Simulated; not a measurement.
**Run report: CsH, geometry relaxation**

System: CsH (I4/mmm, 4 atoms in the cell).
Method: DFT r2SCAN, scalar-relativistic, plane waves, PAW, no spin polarisation.

The structure derives from an entry of the Crystallography Open Database. It belongs to a series of runs on one base structure; here: uniaxial strain along c, a, b and atoms relaxed: +6.0 %. Figures and captions count atoms from 1; the log counts them from 0 in places.

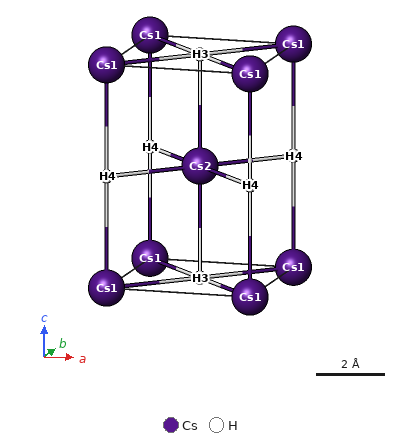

**Figure 1.** The input geometry (ball-and-stick view of the cell of the calculation, seen slightly off an axis; atoms are numbered from 1 in the order of the input). An atom can appear more than once, as a periodic image.

Summary

- outcome: converged
- space group (tolerance 0.01 Å): I4/mmm (139)
- electrons treated: 20
- free energy: −11404.7538 eV
- Fermi energy: 4.056 eV
- gap on the k-point mesh: 2.71 eV
- pressure: −0.34 GPa
- final volume: 136.11 Å³
- largest force (length of the vector) at the end: under 0.001 eV/Å
- final cell: a = 4.488 Å, b = 4.488 Å, c = 6.759 Å, α = 90.00°, β = 90.00°, γ = 90.00°
- hardware: 1 thread of Arm Neoverse N1, 24 GiB of memory available, shared host
- wall time: 80 s
- peak memory: 0.68 GiB

Input
```yaml
crystal:
  lattice:
    - [3.14018, 3.14018, 0.0]
    - [-3.14018, 3.14018, 0.0]
    - [0.0, 0.0, 6.75856]
  atoms:
    - { symbol: Cs, position: [0.0, 0.0, 0.0] }
    - { symbol: Cs, position: [0.5, 0.5, 0.5] }
    - { symbol: H, position: [0.5, 0.5, 0.0] }
    - { symbol: H, position: [0.0, 0.0, 0.5] }
basis:
  ecutwfc: 500
kpoints:
  mp_grid: { grid: [6, 6, 4] }
hamiltonian:
  xc: r2scan
scf:
  occupations: { method: gaussian, width: 0.02 }
output:
  forces: true
  stress: true
  eigenvalues: true
  write_density: true
  write_potential: true
  elf: true
  volumetric_format: npy
relax:
  adjacent_minimum: "off"
  f_tol: 0.008
  max_steps: 40
  cell: { stress_tol: 0.015, fix: [c, angles] }
```

Launched with:
```bash
dft run input.yaml --threads 1 --pin off --max-ram 2560MiB --backend cpu --events-out ev --progress --plain --runs-dir out
```

Log
```
Engine: dft, aarch64-unknown-linux-gnu
Pseudopotentials: kind: paw
Pseudopotential: Cs, paw, valence charge 9, recommended cutoff 500 eV (meta_gga), Cs.paw
Pseudopotential: H, paw, valence charge 1, recommended cutoff 500 eV (meta_gga), H.paw
Functional definition: r2SCAN
  parameter k0 = 0.174
  parameter k1 = 0.065
  parameter a1 = 4.9479
  exchange = r2scan_x(k0 = k0, k1 = k1, a1 = a1)
  correlation = r2scan_c
Crystal: 4 atoms, lattice volume = 133.289 Å³
Basis set: ecut = 500 eV, 3413 PW (Γ), exchange–correlation on 144×144×200 points (64 copies of the dense FFT grid, shifted against one another)
Bands: 14, of which v1, the nominal top of the filled ones, is band 10 counted from 1 (9 counted from 0)
Symmetry: 32 space group operations
Space group: I4/mmm (ITA 139), of the structure as read, at distance tolerance 5.1e-5 Å
k-points: 30 of 144
Non-local potential: Cs, projectors of the file, l = 0: 3, l = 1: 2, l = 2: 2, l = 3: 2
Non-local potential: H, projectors of the file, l = 0: 2, l = 1: 1
PAW form: soft (Blöchl's): semilocal exchange-correlation on the pseudo side does not see the compensation charge
PAW frozen core: Cs, regenerated for the run's functional (the file was generated under x = pbe(κ = 0.804, μ = 0.2195149727645171), c = pbe(β = 0.06672455060314922))
PAW one-centre angular grid: Cs, 302 points (default); XC on 160 Gauss nodes
PAW one-centre angular grid: H, 302 points (default); XC on 160 Gauss nodes
Initial density: superposition of atomic densities (neutral atoms: chi_scale 0, normalization atom), corrected by the library's trained network
Initial wavefunctions: pseudopotential atomic-orbital guess
Functional: x = r2scan, c = r2scan; τ floored in thin density (d = 2e-4 eV/Å³)
SCF iter   1: F=—  HF=-11404.744287 eV  |F-HF|=—  |Δ(HF+E_count)|=         —  Δρ=3.17e-3  dr2=1.80e-2  dr2_τ=1.32e-3  ethr=1.77e-3  ⟨swp⟩=6.8  Hψ=2744  notcnv=0
preconditioner: auto → none  [insulator: Δε(μ)=2.762 eV  Ē_g=10.868 eV  σ=0.020 eV  W_gap=1.00  n_scr=16 (ndim 8)  ℏωp=12.9 eV  f_vac=0.023  D(μ)=0.00/eV (n_scr^D=0)  ε∞_Penn≈2.4]
SCF iter   2: F=—  HF=-11404.750723 eV  |F-HF|=—  |Δ(HF+E_count)|=   6.44e-3  Δρ=9.73e-4  dr2=9.20e-4  dr2_τ=1.42e-4  ethr=9.01e-5  ⟨swp⟩=2.9  Hψ=1147  notcnv=0
SCF iter   3: F=—  HF=-11404.750982 eV  |F-HF|=—  |Δ(HF+E_count)|=   2.60e-4  Δρ=3.55e-4  dr2=7.93e-5  dr2_τ=1.60e-5  ethr=4.60e-6  ⟨swp⟩=2.1  Hψ=786  notcnv=0
SCF iter   4: F=—  HF=-11404.751063 eV  |F-HF|=—  |Δ(HF+E_count)|=   8.02e-5  Δρ=2.61e-5  dr2=1.26e-6  dr2_τ=9.88e-8  ethr=3.97e-7  ⟨swp⟩=2.0  Hψ=720  notcnv=0
SCF iter   5: F=—  HF=-11404.751064 eV  |F-HF|=—  |Δ(HF+E_count)|=   1.63e-6  Δρ=9.09e-6  dr2=1.27e-7  dr2_τ=6.20e-9  ethr=6.32e-9  ⟨swp⟩=2.2  Hψ=677  notcnv=0
SCF iter   6: F=-11404.751064 eV  HF=-11404.751064 eV  |F-HF|=9.24e-9  |Δ(HF+E_count)|=   1.35e-7  Δρ=4.89e-6  dr2=4.95e-8  dr2_τ=1.19e-9  ethr=5.00e-10  ⟨swp⟩=9.7  Hψ=3182  notcnv=0
SCF 1 converged in 6 iterations: F = -11404.751064 eV  dr2 = 4.95e-8
  greatest PAW one-centre occupation: 0.913 electrons in one spin orbital (limit 2), on the Cs atom at site 1 (counted from 0), in its partial waves of l = 0
relax step   1: F+E_penalty+E_count = -11404.75106448 eV  Δ(F+E_penalty+E_count) = +0.000e0 eV  max|allowed force component| = 2.489e-29 eV/Å  Δτ_max = 0.0000 Å  P = -0.126 GPa  Ω = 133.289 Å³  fix = [c, alpha, beta, gamma]  reactions: c -0.996 GPa  (6 SCF iters, dr2 threshold 1.00e-7 eV, accepted)
Crystal: 4 atoms, lattice volume = 134.853 Å³
Basis set: ecut = 500 eV, 3421 PW (Γ), exchange–correlation on 144×144×200 points (64 copies of the dense FFT grid, shifted against one another)
Initial density: handed on by an earlier stage of this run
Initial wavefunctions: those handed on with the density
iter 1 solved again at ethr=4.36e-6 eV; its pass at ethr=3.10e-3 eV (dr2=8.72e-4 eV) is discarded
SCF iter   1: F=—  HF=-11404.750763 eV  |F-HF|=—  |Δ(HF+E_count)|=         —  Δρ=6.31e-4  dr2=9.07e-4  dr2_τ=1.91e-4  ethr=4.36e-6  ⟨swp⟩=2.1  Hψ=3019  notcnv=0
preconditioner: auto → none  [insulator: Δε(μ)=2.674 eV  Ē_g=10.868 eV  σ=0.020 eV  W_gap=1.00  n_scr=16 (ndim 8)  ℏωp=12.8 eV  f_vac=0.027  D(μ)=0.00/eV (n_scr^D=0)  ε∞_Penn≈2.4]
SCF iter   2: F=—  HF=-11404.753168 eV  |F-HF|=—  |Δ(HF+E_count)|=   2.40e-3  Δρ=7.81e-5  dr2=1.09e-5  dr2_τ=1.19e-6  ethr=4.36e-6  ⟨swp⟩=2.0  Hψ=840  notcnv=0
SCF iter   3: F=—  HF=-11404.753185 eV  |F-HF|=—  |Δ(HF+E_count)|=   1.76e-5  Δρ=4.50e-5  dr2=2.42e-6  dr2_τ=7.51e-8  ethr=1.20e-9  ⟨swp⟩=12.4  Hψ=3789  notcnv=0
SCF iter   4: F=—  HF=-11404.753187 eV  |F-HF|=—  |Δ(HF+E_count)|=   1.40e-6  Δρ=1.41e-5  dr2=3.24e-7  dr2_τ=8.39e-9  ethr=1.21e-8  ⟨swp⟩=3.0  Hψ=660  notcnv=0
SCF iter   5: F=-11404.753187 eV  HF=-11404.753187 eV  |F-HF|=1.29e-9  |Δ(HF+E_count)|=   9.60e-8  Δρ=2.23e-6  dr2=1.34e-8  dr2_τ=1.43e-10  ethr=1.20e-9  ⟨swp⟩=9.0  Hψ=3139  notcnv=0
SCF 2 converged in 5 iterations: F = -11404.753187 eV  dr2 = 1.34e-8
relax step   2: F+E_penalty+E_count = -11404.75318677 eV  Δ(F+E_penalty+E_count) = -2.122e-3 eV  max|allowed force component| = 5.097e-30 eV/Å  Δτ_max = 0.0000 Å  P = -0.246 GPa  Ω = 134.853 Å³  energy of the carried Pulay correction = -4.643e-5 eV  fix = [c, alpha, beta, gamma]  reactions: c -1.011 GPa  (5 SCF iters, dr2 threshold 2.40e-7 eV, accepted)
Crystal: 4 atoms, lattice volume = 136.106 Å³
Basis set: ecut = 500 eV, 3469 PW (Γ), exchange–correlation on 144×144×200 points (64 copies of the dense FFT grid, shifted against one another)
iter 1 solved again at ethr=2.69e-6 eV; its pass at ethr=3.10e-3 eV (dr2=5.37e-4 eV) is discarded
SCF iter   1: F=—  HF=-11404.752188 eV  |F-HF|=—  |Δ(HF+E_count)|=         —  Δρ=4.90e-4  dr2=5.56e-4  dr2_τ=1.20e-4  ethr=2.69e-6  ⟨swp⟩=2.1  Hψ=3013  notcnv=0
preconditioner: auto → Resta (q_TF=auto, 1.982 Å⁻¹)  ε∞=2.4  [insulator: Δε(μ)=2.691 eV  Ē_g=10.867 eV  σ=0.020 eV  W_gap=1.00  n_scr=20 (ndim 8)  ℏωp=12.7 eV  f_vac=0.027  D(μ)=0.00/eV (n_scr^D=0)  ε∞_Penn≈2.4]
SCF iter   2: F=—  HF=-11404.753704 eV  |F-HF|=—  |Δ(HF+E_count)|=   1.52e-3  Δρ=1.22e-4  dr2=5.02e-5  dr2_τ=5.09e-7  ethr=2.69e-6  ⟨swp⟩=2.0  Hψ=840  notcnv=0
SCF iter   3: F=—  HF=-11404.753702 eV  |F-HF|=—  |Δ(HF+E_count)|=   1.48e-6  Δρ=4.42e-5  dr2=3.41e-6  dr2_τ=7.96e-8  ethr=2.51e-7  ⟨swp⟩=2.0  Hψ=480  notcnv=0
SCF iter   4: F=—  HF=-11404.753705 eV  |F-HF|=—  |Δ(HF+E_count)|=   2.92e-6  Δρ=1.14e-5  dr2=1.97e-7  dr2_τ=1.20e-8  ethr=1.70e-8  ⟨swp⟩=3.0  Hψ=718  notcnv=0
SCF iter   5: F=-11404.753705 eV  HF=-11404.753705 eV  |F-HF|=5.46e-11  |Δ(HF+E_count)|=   3.97e-8  Δρ=2.76e-6  dr2=1.92e-8  dr2_τ=5.47e-10  ethr=2.33e-10  ⟨swp⟩=8.8  Hψ=2962  notcnv=0
SCF 3 converged in 5 iterations: F = -11404.753705 eV  dr2 = 1.92e-8
relax step   3: F+E_penalty+E_count = -11404.75370511 eV  Δ(F+E_penalty+E_count) = -5.183e-4 eV  max|allowed force component| = 1.161e-29 eV/Å  Δτ_max = 0.0000 Å  P = -0.337 GPa  Ω = 136.106 Å³  energy of the carried Pulay correction = -8.325e-5 eV  fix = [c, alpha, beta, gamma]  reactions: c -1.023 GPa  (5 SCF iters, dr2 threshold 4.66e-8 eV, accepted)
Initial wavefunctions: pseudopotential atomic-orbital guess (no wavefunctions were taken with the density)
iter 1 solved again at ethr=2.01e-7 eV; its pass at ethr=3.10e-3 eV (dr2=4.02e-5 eV) is discarded
SCF iter   1: F=—  HF=-11404.753792 eV  |F-HF|=—  |Δ(HF+E_count)|=         —  Δρ=2.98e-5  dr2=5.86e-8  dr2_τ=2.29e-8  ethr=2.01e-7  ⟨swp⟩=3.0  Hψ=4076  notcnv=0
preconditioner: auto → Resta (q_TF=auto, 1.982 Å⁻¹)  ε∞=2.4  [insulator: Δε(μ)=2.713 eV  Ē_g=10.876 eV  σ=0.020 eV  W_gap=1.00  n_scr=20 (ndim 8)  ℏωp=12.7 eV  f_vac=0.025  D(μ)=0.00/eV (n_scr^D=0)  ε∞_Penn≈2.4]
SCF iter   2: F=—  HF=-11404.753797 eV  |F-HF|=—  |Δ(HF+E_count)|=   4.60e-6  Δρ=1.49e-5  dr2=1.31e-8  dr2_τ=1.11e-7  ethr=2.93e-10  ⟨swp⟩=2.0  Hψ=720  notcnv=0
SCF iter   3: F=—  HF=-11404.753795 eV  |F-HF|=—  |Δ(HF+E_count)|=   1.64e-6  Δρ=8.79e-7  dr2=2.40e-10  dr2_τ=3.13e-10  ethr=6.54e-11  ⟨swp⟩=2.0  Hψ=720  notcnv=0
SCF iter   4: F=—  HF=-11404.753795 eV  |F-HF|=—  |Δ(HF+E_count)|=   1.43e-9  Δρ=1.17e-7  dr2=7.04e-12  dr2_τ=5.70e-12  ethr=1.20e-12  ⟨swp⟩=2.0  Hψ=720  notcnv=0
SCF iter   5: F=-11404.753795 eV  HF=-11404.753795 eV  |F-HF|=7.28e-12  |Δ(HF+E_count)|=  9.09e-12  Δρ=3.05e-8  dr2=7.08e-13  dr2_τ=1.45e-13  ethr=1.00e-12  ⟨swp⟩=5.4  Hψ=1869  notcnv=0
SCF 4 converged in 5 iterations: F = -11404.753795 eV  dr2 = 7.08e-13
relax step   4: F+E_penalty+E_count = -11404.75379500 eV  Δ(F+E_penalty+E_count) = -8.990e-5 eV  max|allowed force component| = 7.278e-30 eV/Å  Δτ_max = 0.0000 Å  P = -0.336 GPa  Ω = 136.106 Å³  fix = [c, alpha, beta, gamma]  reactions: c -1.023 GPa  stress off target by 7.35e-3 GPa on what of the cell is left free  SCF on the basis re-selected at this cell (its energy is not comparable with the rows above)  (5 SCF iters)
```

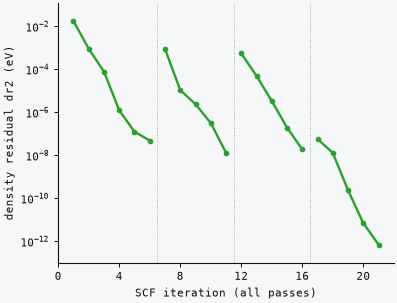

**Figure 2.** Convergence of the self-consistent field: density residual dr2 against the SCF iteration. The dotted lines part the SCF passes of the relaxation: geometry steps, rejected trials and re-solves on a re-selected basis. The passes take 6, 5, 5 and 5 iterations.

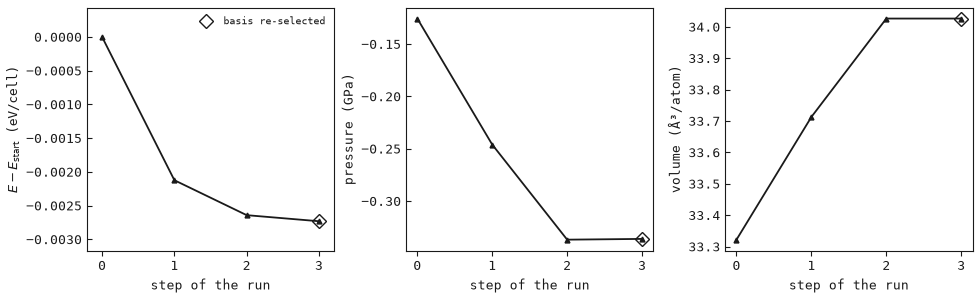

**Figure 3.** Progress of the relaxation, step by step (the first geometry is step 0 here and step 1 in the log).

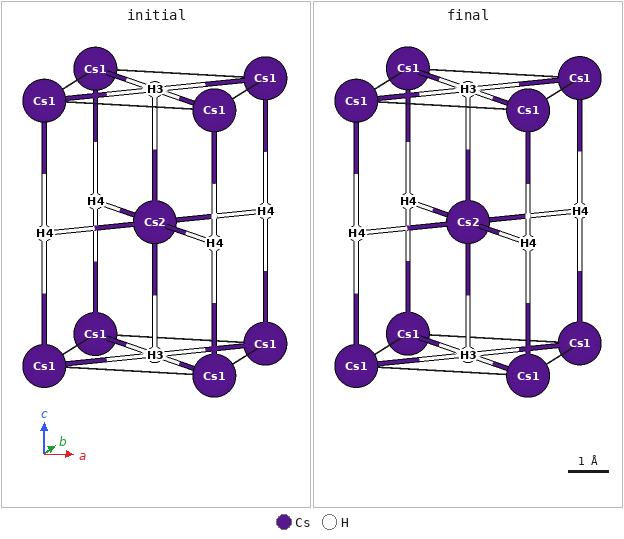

**Figure 4.** Before (left) and after (right) the relaxation, at one scale (ball-and-stick view of the cell of the calculation, seen slightly off an axis). No atom moves by more than 0.005 Å relative to the cell. The volume changes by +2.1 %, with a = b 4.441 → 4.488 Å (+1.1 %), c stays at 6.759 Å. Distances before and after: Cs1–H3 3.140 → 3.173 Å. The space group stays I4/mmm (No. 139). The energy falls by 2.6 meV per cell of the calculation in 2 geometry steps. All forces vanish by symmetry, so only the cell relaxes. The pressure goes from −0.13 to −0.34 GPa. A last SCF at the same geometry on a re-selected plane-wave basis shifts the energy by −0.1 meV per cell of the calculation. (Atoms are counted from 1 in the order of the input.)

```
basis re-selected at this cell: Δ(F+E_penalty+E_count) = -8.990e-5 eV, ΔP = +0.001 GPa vs the last step (what re-selecting the basis moved, of the pressure what is left beyond the Pulay correction that the steps carried, after the strain that the cell walked since its last selection, with what the two solves' SCF thresholds leave and, on support functions, any second-order correction that the steps lacked; it is no measure of the basis error at this ecutwfc). This SCF's stress stands 7.35e-3 GPa from its target on what of the cell is left free (relax.cell.stress_tol is 1.50e-2 GPa) and its largest allowed force component is 7.28e-30 eV/Å (relax.f_tol is 8.00e-3 eV/Å): within both
SCF converged after 5 iterations
Free energy (F): -11404.753795 eV
Harris-Foulkes:  -11404.753795 eV  (|F-HF|=7.28e-12)
Internal energy: -11404.753795 eV  (E = F + TS)
E sigma→0 (E₀):  -11404.753795 eV
Fermi energy:    4.056111 eV
--- Per-component energies (eV) ---
  E_band       = -138.148080
  E_kinetic    = 310.471249
  E_local      = -551.301749  (includes V_loc(G=0)·N_el)
  E_nonlocal   = 60.991552
  E_hartree    = 184.240587
  E_xc         = -343.333012
  E_vxc        = -300.661053  (∫ρ·V_xc dr)
  E_paw        = -10187.374729  (= ΣΔE_a)
  E_vpaw       = -40.556491  (= ΣTr[D̂ρ^β])
  E_aug_tail   = -0.000773  (compensation charges beyond the density's cutoff)
  E_vtau       = 14.428003  (kinetic-family band-sum trace: ∫τ·v_τ [+ j·A + Jᵃ·Aᵃ] dr)
  E_ewald      = -878.546679
  E_core_change = 0.099758  (= ΣΔE_core)
  E_smearing   = -0.000000  (= −TS)
  E_closure    = -0.000000  (closes the sum)
  Σ components = -11404.753795   (vs F -11404.753795, Δ=0.00e0)
--- Forces (eV/Å), atoms counted from 1 ---
  atom   1  Cs     0.00000000    -0.00000000     0.00000000
  atom   2  Cs     0.00000000    -0.00000000    -0.00000000
  atom   3  H      0.00000000    -0.00000000     0.00000000
  atom   4  H      0.00000000    -0.00000000     0.00000000
  max |Σ_I F_I| component: 3.55e-29 eV/Å
--- Stress (GPa, compression-positive) ---
        0.007349       0.000000      -0.000000
       -0.000000       0.007349      -0.000000
       -0.000000      -0.000000      -1.022880
  P = ⅓ Tr σ = -0.3361 GPa (-3.361 kbar)
--- Band table (eV; the first three rows and the last of 30) ---
  k-point 0: bands = ["-19.3491", "-19.2730", "-6.1484", "-5.6651", "-5.6651", "-5.5457", "-5.4713", "-5.4713", "1.1467", "1.6747", "6.4142", "8.1984", "8.2073", "8.5016"]
  k-point 1: bands = ["-19.3380", "-19.2842", "-6.0760", "-5.6531", "-5.6375", "-5.6375", "-5.5005", "-5.5005", "1.3631", "1.7420", "6.5848", "7.6357", "7.7713", "7.8423"]
  k-point 2: bands = ["-19.3112", "-19.3112", "-5.8816", "-5.8816", "-5.5697", "-5.5697", "-5.5697", "-5.5697", "1.7060", "1.7060", "7.0747", "7.0747", "7.1993", "7.1993"]
  k-point 29: bands = ["-19.2550", "-19.2550", "-5.9372", "-5.9372", "-5.9372", "-5.9372", "-5.7775", "-5.7775", "1.9461", "1.9461", "7.2513", "7.2513", "7.2513", "7.2513"]
--- Relaxed structure (3 steps of the walk, 3 accepted, 1 SCFs on fresh bases) ---
  F+E_penalty+E_count = -11404.75379500 eV   max|allowed force component| = 7.278e-30 eV/Å   (the final SCF, on the basis selected at the relaxed cell)
  cell:  # Å, volume = 136.1059 Å³
    - [3.1731926500688394, 3.1731926500688394, 0.0]
    - [-3.1731926500688394, 3.1731926500688394, 0.0]
    - [0.0, 0.0, 6.75856]
  atoms:
    - { symbol: Cs, position: [-9.583098857867618e-37, -9.583098861353929e-37, -1.5211763654016852e-36] }
    - { symbol: Cs, position: [0.49999999999999994, 0.49999999999999994, 0.5] }
    - { symbol: H, position: [0.49999999999999994, 0.49999999999999994, 1.521176365401698e-36] }
    - { symbol: H, position: [9.583098860464919e-37, 9.583098860883277e-37, 0.5] }
```

Trajectory as extended XYZ (Å, eV, eV/Å), 4 frames, from step=1 to step=4
```
4
Lattice="3.1402 3.1402 0.0000 -3.1402 3.1402 0.0000 0.0000 0.0000 6.7586" Properties=species:S:1:pos:R:3:forces:R:3 step=1 energy=-11404.75106 pressure_GPa=-0.13
Cs    0.0000    0.0000    0.0000    0.0000   0.0000   0.0000
Cs    0.0000    3.1402    3.3793    0.0000   0.0000   0.0000
H     0.0000    3.1402    0.0000    0.0000   0.0000   0.0000
H     0.0000    0.0000    3.3793    0.0000   0.0000   0.0000
4
Lattice="3.1585 3.1585 0.0000 -3.1585 3.1585 0.0000 0.0000 0.0000 6.7586" Properties=species:S:1:pos:R:3:forces:R:3 step=2 energy=-11404.75319 pressure_GPa=-0.25
Cs    0.0000    0.0000    0.0000    0.0000   0.0000   0.0000
Cs    0.0000    3.1585    3.3793    0.0000   0.0000   0.0000
H     0.0000    3.1585    0.0000    0.0000   0.0000   0.0000
H     0.0000    0.0000    3.3793    0.0000   0.0000   0.0000
4
Lattice="3.1732 3.1732 0.0000 -3.1732 3.1732 0.0000 0.0000 0.0000 6.7586" Properties=species:S:1:pos:R:3:forces:R:3 step=3 energy=-11404.75370 pressure_GPa=-0.34
Cs    0.0000    0.0000    0.0000    0.0000   0.0000   0.0000
Cs    0.0000    3.1732    3.3793    0.0000   0.0000   0.0000
H     0.0000    3.1732    0.0000    0.0000   0.0000   0.0000
H     0.0000    0.0000    3.3793    0.0000   0.0000   0.0000
4
Lattice="3.1732 3.1732 0.0000 -3.1732 3.1732 0.0000 0.0000 0.0000 6.7586" Properties=species:S:1:pos:R:3:forces:R:3 step=4 energy=-11404.75380 pressure_GPa=-0.34
Cs    0.0000    0.0000    0.0000    0.0000   0.0000   0.0000
Cs    0.0000    3.1732    3.3793    0.0000   0.0000   0.0000
H     0.0000    3.1732    0.0000    0.0000   0.0000   0.0000
H     0.0000    0.0000    3.3793    0.0000   0.0000   0.0000
```

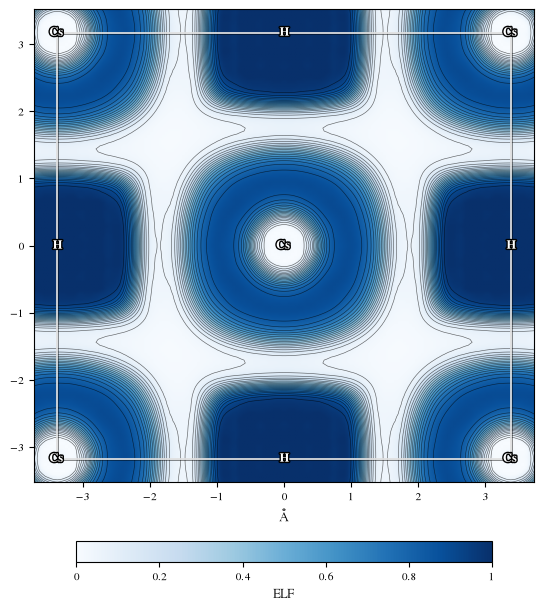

**Figure 5.** ELF on the (110) plane of the conventional cell. The section cuts through Cs and H sites. Cs–H (3.17 Å): the ELF climbs to about 1 towards the hydrogen. Cs–H (3.38 Å): the ELF climbs to about 1 towards the hydrogen. The strong features right at Cs lie inside the PAW spheres (semicore, d or f shells) and say nothing about bonding. The plotted fields are those of the smooth pseudo-waves, so they aren't physical inside the PAW spheres.

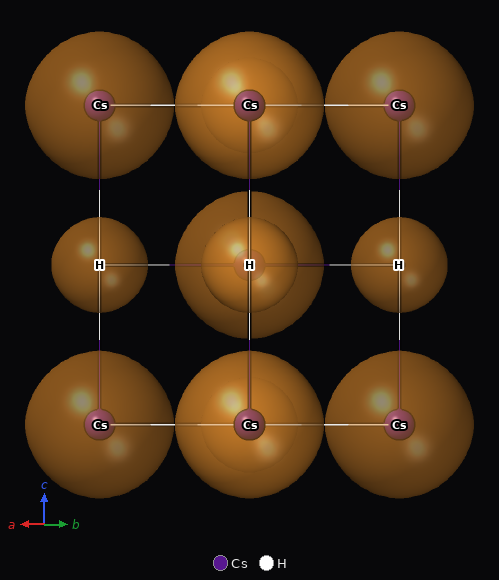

**Figure 6.** Isosurface of the valence charge density (pseudo) at 0.1 e/Å³ (orange), seen along [110]. Sticks mark near contacts. The outline is the cell set on symmetry axes. At this value the density breaks into separate islands; it holds about 85 % of the electrons treated as valence (semicore included). It is pinched off along the Cs–H (3.17 Å) and Cs–H (3.38 Å) contacts. On the grid the lowest density along these lines, outside the cores, is 0.07 e/Å³ (Cs–H, 3.17 Å) and 0.05 e/Å³ (Cs–H, 3.38 Å).
